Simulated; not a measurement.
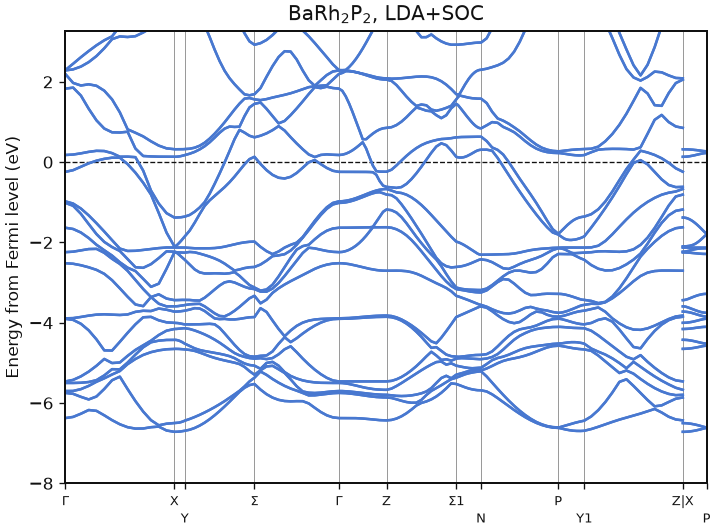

Band structure. Energies are counted from the Fermi level.

> Which Bravais lattice do the labels of the path belong to?

A body-centred tetragonal lattice: the path Γ–X–Y–Σ–Γ–Z–Σ1–N–P–Y1–Z|X–P runs through the special points of its Brillouin zone.

The input:

```yaml
crystal:
  lattice:
    - [-1.9750285596, 1.9750285596, 6.3954343597]
    - [1.9750285596, -1.9750285596, 6.3954343597]
    - [1.9750285596, 1.9750285596, -6.3954343597]
  atoms:
    - { symbol: Ba, position: [0.0, 0.0, 0.0] }
    - { symbol: Rh, position: [0.25, 0.75, 0.5] }
    - { symbol: Rh, position: [0.75, 0.25, 0.5] }
    - { symbol: P, position: [0.34906778, 0.34906778, 0.0] }
    - { symbol: P, position: [0.65093222, 0.65093222, 0.0] }
hamiltonian:
  xc: lda
  pseudopotentials: { kind: paw_fr }
magnetization:
  noncollinear: true
  spin_orbit: true
kpoints:
  mp_grid: { grid: [7, 7, 7] }
  band_path:
    path:
      - [[0.0, 0.0, 0.0], [-0.5, 0.5, 0.0], [-0.5, 0.5, -0.0476844385], [-0.2738422192, 0.2738422192, -0.2738422192], [0.0, 0.0, 0.0], [0.5, 0.5, -0.5], [0.2738422192, 0.7261577808, -0.7261577808], [0.0, 0.5, -0.5], [-0.25, 0.75, -0.25], [0.0476844385, 0.9523155615, -0.5], [0.5, 0.5, -0.5]]
      - [[-0.5, 0.5, 0.0], [-0.25, 0.75, -0.25]]
    npoints: 14
scf:
  occupations: { method: fermi_dirac, width: 0.05 }
  n_extra_bands: 12
output:
  forces: true
  stress: true
  eigenvalues: true
  fatbands: true
```

System: BaRh$_{2}$P$_{2}$, space group I4/mmm (No. 139), 5 atoms in the primitive cell.

LDA, built-in PAW, spin-orbit coupling, no magnetisation, 7×7×7 k mesh, 420 eV cutoff, Fermi-Dirac smearing of 0.05 eV.

> Is there a gap at the Fermi level?

A metal: bands cross the Fermi level along this path.

> Which levels at P lie nearest to the Fermi level?

At P the nearest levels lie 1.78 eV below and 0.23 eV above the Fermi level.

The PAW data sets were made with another functional. The k mesh is thin for a metal, so its Fermi level is uncertain. The cell is at −6 GPa in this functional. The cell is a database's computed one. Bands are joined in order of energy, so crossings between the computed points show as kinks or gaps. In reduced coordinates of the cell that was run, X is (−0.5, 0.5, 0), Y is (−0.5, 0.5, −0.048), Σ is (−0.274, 0.274, −0.274), Z is (0.5, 0.5, −0.5), Σ1 is (0.274, 0.726, −0.726), N is (0, 0.5, −0.5), P is (−0.25, 0.75, −0.25) and Y1 is (0.048, 0.952, −0.5).

Timing: the LDA band structure with spin-orbit coupling behind this (5 atoms in its input) took 1.8 min of wall time on 2 threads of Intel Xeon Platinum 8488C (Sapphire Rapids), with a peak memory of 1.3 GiB. The command was `dft run input.yaml --threads 2 --pin off --max-ram 5632MiB --backend cpu --events-out ev --progress --plain --runs-dir out`. The host was shared, and the program was a development build.
